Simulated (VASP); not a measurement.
The cell below is Ga$_{2}$AsP in space group R3m. Origin of the cell: a cell listed in the Materials Project, as set up for an electronic-structure calculation.

```
As Ga P
1.0
     3.93022    0.00000    0.00000
    -1.96511    3.40367    0.00000
     0.00000    0.00000   19.25179
As Ga P
3 6 3
Direct
  0.66667 0.33333 0.20840
  0.33333 0.66667 0.54173
  0.00000 0.00000 0.87507
  0.33333 0.66667 0.16418
  0.00000 0.00000 0.00244
  0.00000 0.00000 0.49751
  0.66667 0.33333 0.33578
  0.66667 0.33333 0.83084
  0.33333 0.66667 0.66911
  0.33333 0.66667 0.04165
  0.00000 0.00000 0.37498
  0.66667 0.33333 0.70831
```

Hard-sphere model; covalent radii (Cordero): As 1.19 Å, Ga 1.22 Å, P 1.07 Å.

> Find the largest hole by geometry, and further ones that a grid search gives (radius above 0.15 Å; smaller ones may be missed, and maxima closer than 0.25 Å are merged).

| hole | site | x, y, z | radius (Å) | nearest atoms | shape |
| --- | --- | --- | --- | --- | --- |
| V1 | 3a | 0.000, 0.000, 0.745 | 1.31 | 3 P + 1 As (then 6 Ga) | tetrahedral |
| V2 | 3a | 0.667, 0.333, 0.588 | 1.25 | 3 As + 1 P (then 6 Ga) | tetrahedral |
| V3 | 3a | 0.000, 0.000, 0.624 | 1.21 | 4 Ga (then 3 As) | tetrahedral |
| V4 | 3a | 0.667, 0.333, 0.460 | 1.16 | 4 Ga (then 3 As) | tetrahedral |
| V5 | 9b | 0.796, 0.593, 0.604 | 1.12 | 3 Ga + 2 As + 1 P | distorted octahedral |

Nearest atoms are those whose sphere lies within 0.15 Å of the hole's sphere; in brackets, those within 0.5 Å. The largest sphere that fits anywhere has a diameter of 2.62 Å; the largest that can travel through the crystal, about 2.2 Å.

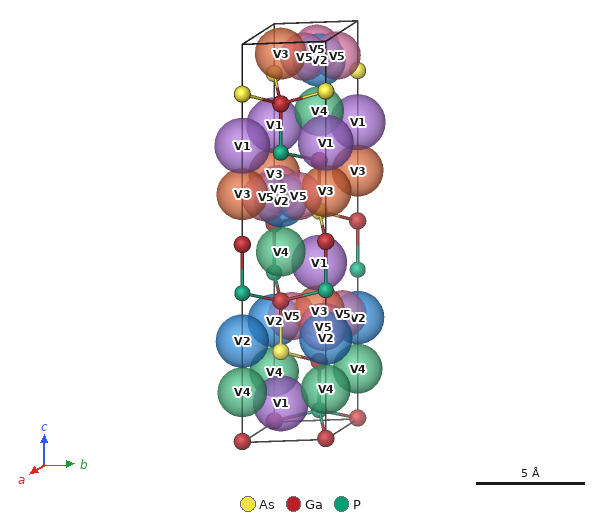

Translucent spheres (V1, V2, V3, V4, V5) fill the 5 holes listed first by a grid search for holes with a radius above 0.15 Å (the largest is sure; smaller ones may be missed, and maxima closer than 0.25 Å are merged) at their true size; atoms are drawn smaller than their model radii. View slightly off an axis.

Timing: the PBE single point behind this (4 atoms in its input) took 6 min (wall time) on one MPI rank of Intel Xeon Platinum 8488C (Sapphire Rapids). The command was `mpirun -np 1 vasp_std > vasp.out`. The host was shared, so the time is rough.
